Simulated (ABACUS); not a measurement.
# Geometry relaxation, with input and output: MnS (part 3 of 3)

The same run, continued: MnS (Imm2, 2 atoms in the cell); Kohn-Sham DFT of a periodic cell, PBE, PseudoDojo NC SR 0.4.1 PBE standard, spin-polarised (ABACUS 3.10.1); cutoff 1319.75 eV, 6×6×6 k-mesh, fermi-dirac of 0.05 eV, collinear spins. The structure derives from a Materials Project entry. It belongs to a series of runs on one base structure; here: strain_along_c = -0.06.

Geometry of the input (Å; fractional positions):
```
-0.0742  2.3993  2.4735
2.3993  -0.0742  2.4735
2.3251  2.3251  0.0000
Mn 0.0000  0.0000  0.0000
S  0.7500  0.7500  0.7500
```

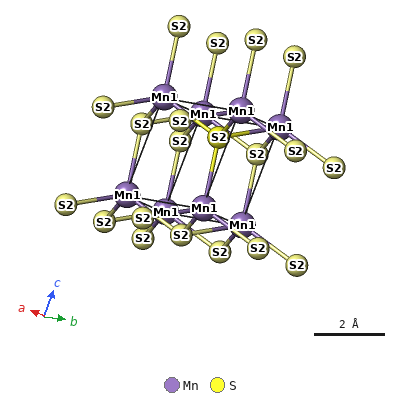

Fig. 1: The geometry at step 1 of the log (ball-and-stick view of the reduced cell, seen at an oblique angle; neighbours outside the cell are drawn fainter; atoms are numbered from 1 in the order of the input).

## What the program printed, continued
```
----------------------------------------------------------------
       137.0535020681        81.1954940378         0.0000000044
        81.1954940378       137.0535020681         0.0000000044
         0.0000000044         0.0000000044       137.0441107878
----------------------------------------------------------------
 TOTAL-PRESSURE: 137.050372 KBAR

 Largest gradient in force is 1.165070 eV/A.
 Threshold is 0.020000 eV/A.

 Relaxation is not converged yet!
DIRECT COORDINATES
    atom                   x                   y                   z     mag                  vx                  vy                  vz
taud_Mn1            0.0117756986        0.0117756986        0.9882243014  4.0000        0.0000000000        0.0000000000        0.0000000000
taud_S1            0.7382243014        0.7382243014        0.7617756986  0.0000        0.0000000000        0.0000000000        0.0000000000

 -------------------------------------------
 STEP OF RELAXATION : 2
 -------------------------------------------
 NEW-OLD atomic charge density approx. for the potential !

 PW ALGORITHM --------------- ION=   2  ELEC=   1--------------------------------
 Notice: Threshold on eigenvalues was too large.
 hsover_error=0.210000 > DRHO=0.011091
 Origin diag ethr = 0.010000
 New diag ethr = 0.000053
          total magnetism (Bohr mag/cell) = 0.304069
       absolute magnetism (Bohr mag/cell) = 0.336336
                        nelec for spin up = 10.652035
                      nelec for spin down = 10.347965

 Density error is 0.010165742240
                          Error Threshold = 0.000052812670
----------------------------------------------------------
     Energy           Rydberg                 eV
----------------------------------------------------------
 E_KohnSham     -239.9356397951      -3264.4918544889
 E_Harris       -239.9758174415      -3265.0384994123
 E_Fermi        0.9446899818         12.8531665960
----------------------------------------------------------

[... 7 further cycles ...]
 PW ALGORITHM --------------- ION=   2  ELEC=   9--------------------------------
          total magnetism (Bohr mag/cell) = 0.245617773935
       absolute magnetism (Bohr mag/cell) = 0.271446528924
                        nelec for spin up = 10.622808886967
                      nelec for spin down = 10.377191113033

 Density error is 0.000000002877
                          Error Threshold = 0.000000000128
----------------------------------------------------------
     Energy           Rydberg                 eV
----------------------------------------------------------
 E_KohnSham     -239.9387751126      -3264.5345126720
 E_KS(sigma->0) -239.9382465866      -3264.5273217071
 E_Harris       -239.9386492667      -3264.5328004501
 E_band         -17.6801625432       -240.5509521535
 E_one_elec     -121.4976083565      -1653.0597670206
 E_Hartree      71.2144994277        968.9229724345
 E_xc           -43.1071565245       -586.5029533115
 E_Ewald        -146.5474526073      -1993.8803828445
 E_entropy(-TS) -0.0010570520        -0.0143819299
 E_descf        0.0000000000         0.0000000000
 E_exx          0.0000000000         0.0000000000
 E_Fermi        0.9424295098         12.8224112968
----------------------------------------------------------

 charge density convergence is achieved
 final etot is -3264.53451267199 eV
 EFERMI = 12.82241129685 eV

 STATE ENERGY(eV) AND OCCUPATIONS    NSPIN == 2
SPIN UP :
[... levels at 24 further k points ...]

------------------------------------------------------------------------------------------
 TOTAL-FORCE (eV/Angstrom)
------------------------------------------------------------------------------------------
                       Mn1         0.0000000000         0.0000000000        -0.8398862168
                        S1         0.0000000000         0.0000000000         0.8398862168
------------------------------------------------------------------------------------------

----------------------------------------------------------------
 TOTAL-STRESS (KBAR)
----------------------------------------------------------------
       119.9540565918       -44.5082359586         0.0000000015
       -44.5082359586       119.9540565918         0.0000000015
         0.0000000015         0.0000000015       130.8977261868
----------------------------------------------------------------
 TOTAL-PRESSURE: 123.601946 KBAR

 Largest gradient in force is 0.839886 eV/A.
 Threshold is 0.020000 eV/A.

 Relaxation is not converged yet!
DIRECT COORDINATES
    atom                   x                   y                   z     mag                  vx                  vy                  vz
taud_Mn1            0.0070761984        0.0070761984        0.9929238016  4.0000        0.0000000000        0.0000000000        0.0000000000
taud_S1            0.7429238016        0.7429238016        0.7570761984  0.0000        0.0000000000        0.0000000000        0.0000000000

 -------------------------------------------
 STEP OF RELAXATION : 3
 -------------------------------------------
 first order charge density extrapolation !

 PW ALGORITHM --------------- ION=   3  ELEC=   1--------------------------------
 Notice: Threshold on eigenvalues was too large.
 hsover_error=0.210000 > DRHO=0.019787
 Origin diag ethr = 0.010000
 New diag ethr = 0.000094
          total magnetism (Bohr mag/cell) = 0.182251
       absolute magnetism (Bohr mag/cell) = 0.234461
                        nelec for spin up = 10.591125
                      nelec for spin down = 10.408875

 Density error is 0.019852713184
                          Error Threshold = 0.000094225777
----------------------------------------------------------
     Energy           Rydberg                 eV
----------------------------------------------------------
 E_KohnSham     -239.9340314068      -3264.4699712434
 E_Harris       -239.9765648303      -3265.0486681579
 E_Fermi        0.9404407642         12.7953530240
----------------------------------------------------------

[... 7 further cycles ...]
 PW ALGORITHM --------------- ION=   3  ELEC=   9--------------------------------
          total magnetism (Bohr mag/cell) = 0.330112967001
       absolute magnetism (Bohr mag/cell) = 0.356908909124
                        nelec for spin up = 10.665056483500
                      nelec for spin down = 10.334943516500

 Density error is 0.000000008384
                          Error Threshold = 0.000000000756
----------------------------------------------------------
     Energy           Rydberg                 eV
----------------------------------------------------------
 E_KohnSham     -239.9401891852      -3264.5537521165
 E_KS(sigma->0) -239.9396455091      -3264.5463550245
 E_Harris       -239.9401258645      -3264.5528905941
 E_band         -17.6917296740       -240.7083310425
 E_one_elec     -121.5890468979      -1654.3038522011
 E_Hartree      71.2555600141        969.4816303722
 E_xc           -43.1088865034       -586.5264908820
 E_Ewald        -146.4967284458      -1993.1902452217
 E_entropy(-TS) -0.0010873521        -0.0147941840
 E_descf        0.0000000000         0.0000000000
 E_exx          0.0000000000         0.0000000000
 E_Fermi        0.9410326809         12.8034064651
----------------------------------------------------------

 charge density convergence is achieved
 final etot is -3264.55375211646 eV
 EFERMI = 12.80340646508 eV

 STATE ENERGY(eV) AND OCCUPATIONS    NSPIN == 2
SPIN UP :
 1/12 kpoint (Cartesian) = 0.00000 0.00000 0.00000 (3101 pws)
       1     -66.313105       0.004630
       2     -35.150735       0.004630
       3     -35.119244       0.004630
       4     -35.117375       0.004630
       5      -2.886356       0.004630
       6       7.586501       0.004630
       7       7.742656       0.004630
       8       8.086329       0.004630
       9      11.608696       0.004630
      10      11.856851       0.004630
      11      16.491084       0.000000
      12      16.602170       0.000000
      13      16.850148       0.000000
      14      16.946001       0.000000
      15      20.115573       0.000000
      16      20.716375       0.000000
      17      21.650346       0.000000

 2/12 kpoint (Cartesian) = -0.03369 0.03369 0.03369 (3094 pws)
       1     -66.312590       0.018519
       2     -35.154858       0.018519
       3     -35.124198       0.018519
       4     -35.118485       0.018519
       5      -2.593020       0.018519
       6       7.143542       0.018519
       7       7.815218       0.018519
       8       8.185575       0.018519
       9      11.547707       0.018519
      10      11.808101       0.018519
      11      14.971797       0.000000
      12      16.152818       0.000000
      13      16.309395       0.000000
      14      18.127819       0.000000
      15      20.582768       0.000000
      16      21.103553       0.000000
      17      22.020495       0.000000

 3/12 kpoint (Cartesian) = -0.06738 0.06738 0.06738 (3103 pws)
       1     -66.311561       0.018519
       2     -35.165325       0.018519
       3     -35.131840       0.018519
       4     -35.120703       0.018519
       5      -1.923083       0.018519
       6       6.218005       0.018519
       7       8.019630       0.018519
       8       8.346436       0.018519
       9      11.638690       0.018519
      10      11.912992       0.018519
      11      12.978381       0.000543
      12      15.079937       0.000000
      13      15.555092       0.000000
      14      18.818128       0.000000
      15      21.535966       0.000000
      16      21.891519       0.000000
      17      22.093379       0.000000

 4/12 kpoint (Cartesian) = -0.10107 0.10107 0.10107 (3102 pws)
       1     -66.311046       0.009259
       2     -35.171491       0.009259
       3     -35.134708       0.009259
       4     -35.121811       0.009259
       5      -1.529134       0.009259
       6       5.738152       0.009259
       7       8.102370       0.009259
       8       8.401904       0.009259
       9      11.862239       0.009259
      10      12.120229       0.009259
      11      12.171607       0.009259
      12      14.408210       0.000000
      13      15.042202       0.000000
      14      18.732214       0.000000
      15      21.530934       0.000000
      16      21.919986       0.000000
      17      23.135363       0.000000

 5/12 kpoint (Cartesian) = 0.00000 0.00000 0.06738 (3099 pws)
       1     -66.312373       0.009259
       2     -35.159100       0.009259
       3     -35.122396       0.009259
       4     -35.120016       0.009259
       5      -2.490175       0.009259
       6       7.137259       0.009259
       7       7.735635       0.009259
       8       8.245951       0.009259
       9      11.220884       0.009259
      10      12.012987       0.009259
      11      15.470018       0.000000
      12      15.616638       0.000000
      13      15.763431       0.000000
      14      18.057348       0.000000
      15      20.184134       0.000000
      16      21.766329       0.000000
      17      22.713073       0.000000

 6/12 kpoint (Cartesian) = -0.03369 0.03369 0.10107 (3092 pws)
       1     -66.311493       0.018519
       2     -35.168166       0.018519
       3     -35.128109       0.018519
       4     -35.122446       0.018519
       5      -1.935926       0.018519
       6       6.456296       0.018519
       7       7.879074       0.018519
       8       8.432855       0.018519
       9      11.100001       0.018519
      10      12.148570       0.018518
      11      13.450521       0.000000
      12      14.833712       0.000000
      13      15.150670       0.000000
      14      19.144762       0.000000
      15      20.517987       0.000000
      16      21.862897       0.000000
      17      23.193997       0.000000

[... levels at 18 further k points ...]

------------------------------------------------------------------------------------------
 TOTAL-FORCE (eV/Angstrom)
------------------------------------------------------------------------------------------
                       Mn1         0.0000000000         0.0000000000         0.0021975400
                        S1         0.0000000000         0.0000000000        -0.0021975400
------------------------------------------------------------------------------------------

----------------------------------------------------------------
 TOTAL-STRESS (KBAR)
----------------------------------------------------------------
       121.6644531852         3.4899629368         0.0000000025
         3.4899629368       121.6644531852         0.0000000025
         0.0000000025         0.0000000025       134.4462463806
----------------------------------------------------------------
 TOTAL-PRESSURE: 125.925051 KBAR

 Largest gradient in force is 0.002198 eV/A.
 Threshold is 0.020000 eV/A.

 Relaxation is converged!

 --------------------------------------------
 !FINAL_ETOT_IS -3264.5537521164569625 eV
 --------------------------------------------
```

## Trajectory as extended XYZ (Å, eV, eV/Å), 3 frames, from step=0 to step=2
```
2
Lattice="-0.0742 2.3993 2.4735 2.3993 -0.0742 2.4735 2.3251 2.3251 0.0000" Properties=species:S:1:pos:R:3:forces:R:3 step=0 energy=-3264.51235 pressure_GPa=13.71
Mn    0.0000    0.0000    0.0000    0.0000   0.0000   1.1651
S     3.4876    3.4876    3.7102    0.0000   0.0000  -1.1651
2
Lattice="-0.0742 2.3993 2.4735 2.3993 -0.0742 2.4735 2.3251 2.3251 0.0000" Properties=species:S:1:pos:R:3:forces:R:3 step=1 energy=-3264.53451 pressure_GPa=12.36
Mn    2.3251    2.3251    0.0583    0.0000   0.0000  -0.8399
S     3.4876    3.4876    3.6519    0.0000   0.0000   0.8399
2
Lattice="-0.0742 2.3993 2.4735 2.3993 -0.0742 2.4735 2.3251 2.3251 0.0000" Properties=species:S:1:pos:R:3:forces:R:3 step=2 energy=-3264.55375 pressure_GPa=12.59
Mn    2.3251    2.3251    0.0350    0.0000   0.0000   0.0022
S     3.4876    3.4876    3.6752    0.0000   0.0000  -0.0022
```

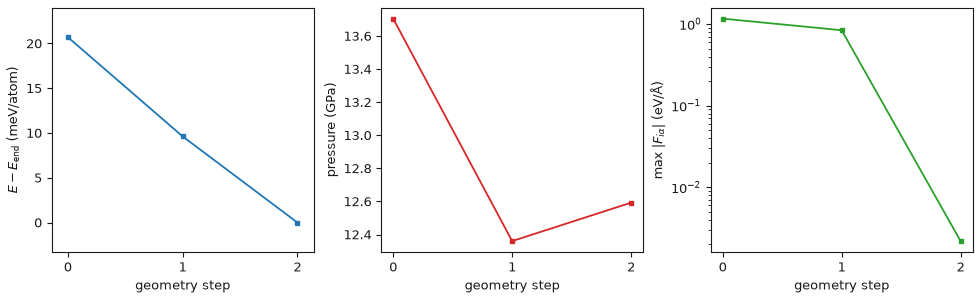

Fig. 2: Progress of the relaxation, step by step (steps are counted from 0).

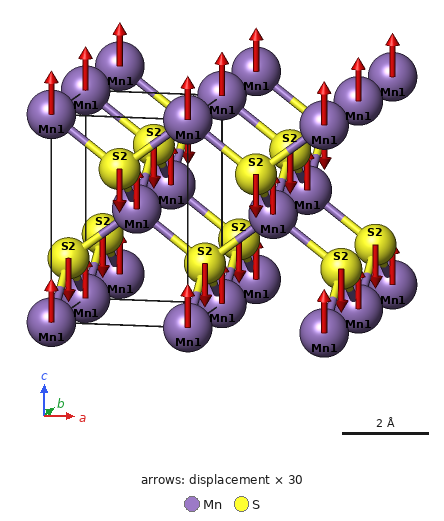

Fig. 3: The starting structure with the displacements as red arrows, magnified 30 times (ball-and-stick view of the cell 2 times as large as that of the calculation, set on its symmetry axes, repeated 2 × 2 × 1, seen slightly off an axis). The largest moves, 0.035 Å, are those of Mn1 and S2. Largest moves by element: Mn 0.035 Å, S 0.035 Å. The cell stays as it was. Among the contacts that change: Mn1–S2 2.057 → 2.100 Å. Among the angles that change: S2–Mn1–S2 109.5° → 112.6°, Mn1–S2–Mn1 109.5° → 112.6°, S2–Mn1–S2 106.1° → 103.0°. The space group stays Imm2 (No. 44). After 2 geometry steps the energy has fallen by 20.7 meV per atom. Largest force component: 1.2 eV/Å at the start, 0.0022 eV/Å at the end. Pressure: 13.71 GPa at the start and 12.59 GPa at the end. (Atoms are counted from 1 in the order of the input.)

## Summary

```csv
quantity,value
outcome,converged
space group (tolerance 0.01 Å),Imm2 (44)
electrons treated,21
free energy,−3264.5538 eV
Fermi energy,12.803 eV
gap on the k-point mesh,none (metallic)
net moment of the cell,0.33 μB
integrated absolute moment,0.36 μB
pressure,12.59 GPa
final volume,28.45 Å³
largest force (length of the vector) at the end,0.002 eV/Å
final cell,"a = 3.447 Å, b = 3.447 Å, c = 3.288 Å, α = 61.51°, β = 61.51°, γ = 60.99°"
```

The cell is under a pressure of 12.6 GPa at this level, so it is not at its volume of zero pressure.

Hardware: 4 MPI ranks of AMD EPYC (Zen 3). The host was shared with other jobs.
